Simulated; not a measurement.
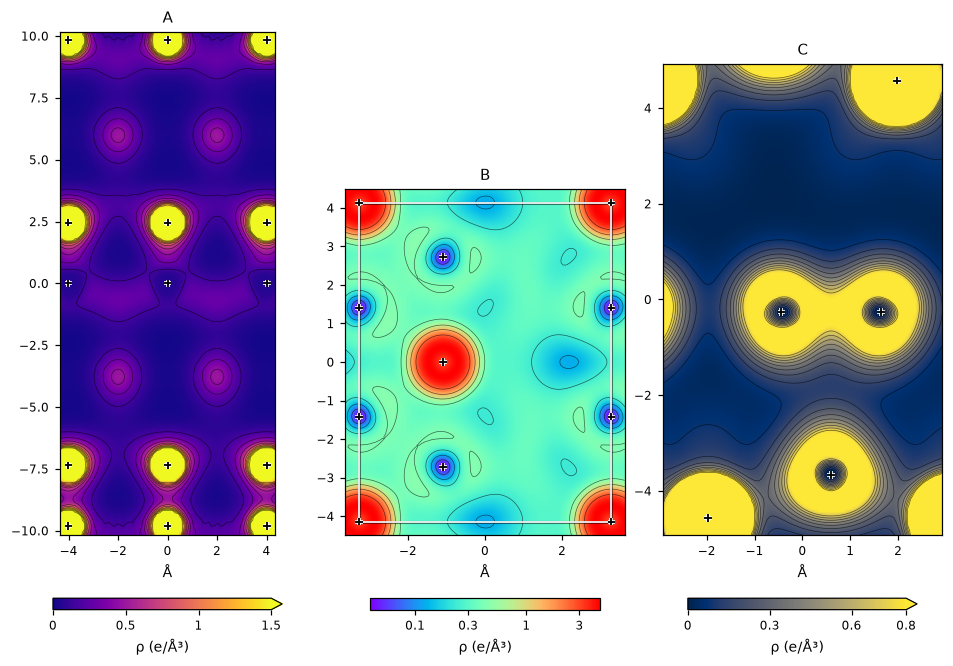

The valence pseudo-density of 3 systems, each on a plane through atoms (crosses mark nuclei in the plane).

The calculation used an electronic-structure code, DFT r2SCAN, scalar-relativistic, plane waves, PAW.

System 1: AlGaAs2, the (100) plane of the conventional cell. Space group R3m; a structure from a database of computed crystals, not necessarily the ambient phase.

```
CELL_PARAMETERS angstrom
4.01181 0.00000 0.00000
-2.00591 3.47433 0.00000
0.00000 0.00000 19.65075
ATOMIC_POSITIONS crystal
Al 0.66667 0.33333 0.33303
Al 0.33333 0.66667 0.66637
Al 0.00000 0.00000 0.99970
Ga 0.33333 0.66667 0.16688
Ga 0.00000 0.00000 0.50021
Ga 0.66667 0.33333 0.83354
As 0.00000 0.00000 0.12486
As 0.66667 0.33333 0.45820
As 0.33333 0.66667 0.79153
As 0.33333 0.66667 0.29190
As 0.00000 0.00000 0.62523
As 0.66667 0.33333 0.95856
```

System 2: HfS3, the (010) plane of the conventional cell. Space group P2₁/m; a structure from a database of computed crystals, not necessarily the ambient phase.

```yaml
crystal:
  lattice:
    - [5.14253, 0.00000, 0.00337]
    - [0.00000, 3.60870, 0.00000]
    - [-1.20192, 0.00000, 9.14743]
  atoms:
    - { symbol: Hf, position: [0.28504, 0.75000, 0.65079] }
    - { symbol: Hf, position: [0.71496, 0.25000, 0.34921] }
    - { symbol: S, position: [0.87704, 0.75000, 0.17922] }
    - { symbol: S, position: [0.12296, 0.25000, 0.82078] }
    - { symbol: S, position: [0.23796, 0.25000, 0.44837] }
    - { symbol: S, position: [0.76204, 0.75000, 0.55163] }
    - { symbol: S, position: [0.52686, 0.25000, 0.82055] }
    - { symbol: S, position: [0.47314, 0.75000, 0.17945] }
```

System 3: TaSi2, the (110) plane of the conventional cell. Space group P6₄22; computed without spin polarisation.

```
CELL_PARAMETERS angstrom
4.77997 0.00000 0.00000
-2.38998 4.13957 0.00000
0.00000 0.00000 6.55476
ATOMIC_POSITIONS crystal
Ta 0.50000 0.00000 0.00000
Ta 0.50000 0.50000 0.66667
Ta 0.00000 0.50000 0.33333
Si 0.15827 0.31655 0.00000
Si 0.84173 0.15827 0.66667
Si 0.68345 0.84173 0.33333
Si 0.84173 0.68345 0.00000
Si 0.15827 0.84173 0.66667
Si 0.31655 0.15827 0.33333
```

> Which map belongs to which system?

Panel A is system 1, AlGaAs2: the plane holds Al, Ga and As. Al–As (2.46 Å): the density is about 0.49 e/Å³ at the midpoint. Panel B is system 3, TaSi2: the plane holds Ta and Si. Si–Si (2.55 Å): ρ is about 0.39 e/Å³ halfway. Panel C is system 2, HfS3: the plane holds Hf and S. S–S (2.08 Å): the density is about 0.94 e/Å³ at the midpoint.

Time and hardware: 3 timed runs behind this (r2SCAN cell relaxation; inputs of 4 to 9 atoms) needed 2.3 to 9.1 min of wall time each, on 1 to 2 threads of various AMD EPYC, Arm Neoverse and Intel Xeon processors. Launch command of the longest: `dft run input.yaml --threads 2 --pin off --max-ram 5120MiB --backend cpu --events-out ev --progress --plain --runs-dir out`. The hosts were shared, so the times are rough. The program was a development build.
